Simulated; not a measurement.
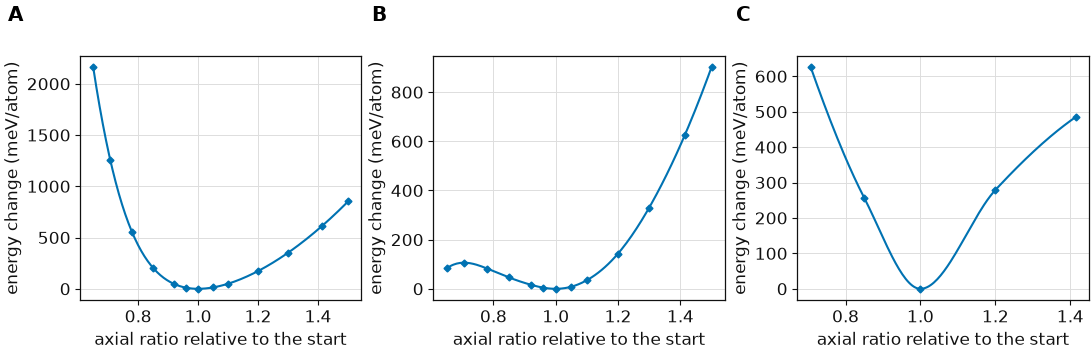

Each panel shows the energy change against relative axial ratio for one of these solids: Mo, Im-3m (No. 229), 15.6 Å³/atom, path tetragonal; Pt, Fm-3m (No. 225), 15.0 Å³/atom, path tetragonal; ZrPbO₃, Pm-3m (No. 221), 14.9 Å³/atom, path tetragonal.

Calculation: deformation of a crystal at fixed volume, lengths along the axis scaled against those across it, fractional coordinates fixed, by plane-wave density functional theory with PAW datasets, free energies less that of the undisturbed cell, pressure positive in compression; scalar-relativistic. Level: r2SCAN, no spin polarisation.

Question: Match the panels to the solids.

Answer: A is ZrPbO₃ (energy change from 0 meV/atom to 2162 meV/atom); B is Pt (energy change from 0 meV/atom to 902 meV/atom); C is Mo (energy change from 0 meV/atom to 626 meV/atom).

For Pt, limits of the calculation: reference crystal is not relaxed.

For ZrPbO₃, limits of the calculation: atoms far too close at some points of the scan; gap closes along the scan on a mesh chosen for the insulator; no spin polarisation, a magnetic state may lie lower; reference crystal is not relaxed.

Run times: 31 of the runs behind this (r2SCAN single point) needed 5.6 to 92 s of wall time each (median 35 s), on one thread of various AMD EPYC and Intel Xeon processors. Launch command: `dft run input.yaml --threads 1 --pin off --max-ram 2560MiB --backend cpu --events-out ev --progress --plain --runs-dir out`. The hosts were shared, so the times are rough. The program was a development build.
